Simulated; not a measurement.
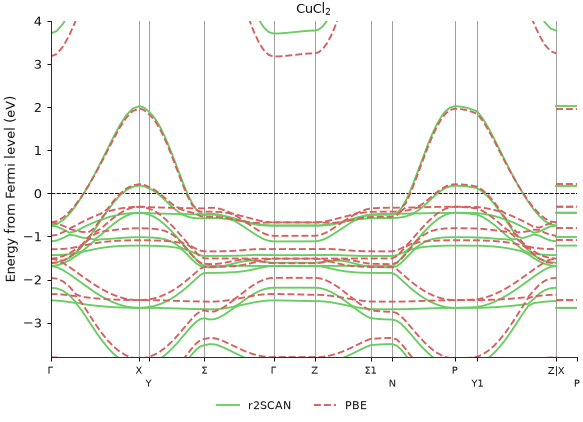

Band structures of CuCl2, space group I4/mmm, 3 atoms in the primitive cell (a = 4.510 Å, c = 13.720 Å (tetragonal axes)), by two methods on the same cell. Each is counted from its own Fermi level.

What changes from one method to the other?

Answer. Both give a metal. Levels within 1 eV of the Fermi level in either run differ by 0.11 eV on average and by 0.21 eV at most (between X and Y). Filled levels 1 to 5 eV under it lie 0.15 eV deeper on average in r2SCAN than in PBE.

Settings. r2SCAN: built-in PAW, no spin polarisation, no spin-orbit coupling, 8×8×8 k mesh, 500 eV cutoff, Fermi-Dirac smearing of 0.05 eV. PBE: built-in PAW, no spin polarisation, no spin-orbit coupling, 8×8×8 k mesh, 420 eV cutoff, Fermi-Dirac smearing of 0.05 eV.

In reduced coordinates of the cell that was run, X is (−0.5, 0.5, 0), Y is (−0.5, 0.5, −0.054), Σ is (−0.277, 0.277, −0.277), Z is (0.5, 0.5, −0.5), Σ1 is (0.277, 0.723, −0.723), N is (0, 0.5, −0.5), P is (−0.25, 0.75, −0.25) and Y1 is (0.054, 0.946, −0.5). An odd number of electrons without spin polarisation forces a metal; a magnetic or distorted state may lie lower. The run has no spin polarisation, though such a crystal can be magnetic. Semilocal functionals often make such compounds metallic where correlation or magnetic order opens a gap, which also shifts bond lengths. Most measured crystals of this composition in the Crystallography Open Database have another space group (No. 12). r2SCAN: the PAW data sets were made with another functional.

Wall time of the runs with 3 atoms in the input: PBE band structure, 11 s on 2 threads of Arm Neoverse V2; r2SCAN band structure, 13 s on 2 threads of Intel Xeon 6975P-C (Granite Rapids). Launch command: `dft run input.yaml --threads 2 --pin off --max-ram 5632MiB --backend cpu --events-out ev --progress --plain --runs-dir out`. Each time covers all that its run computed. The hosts were shared, and the program was a development build.
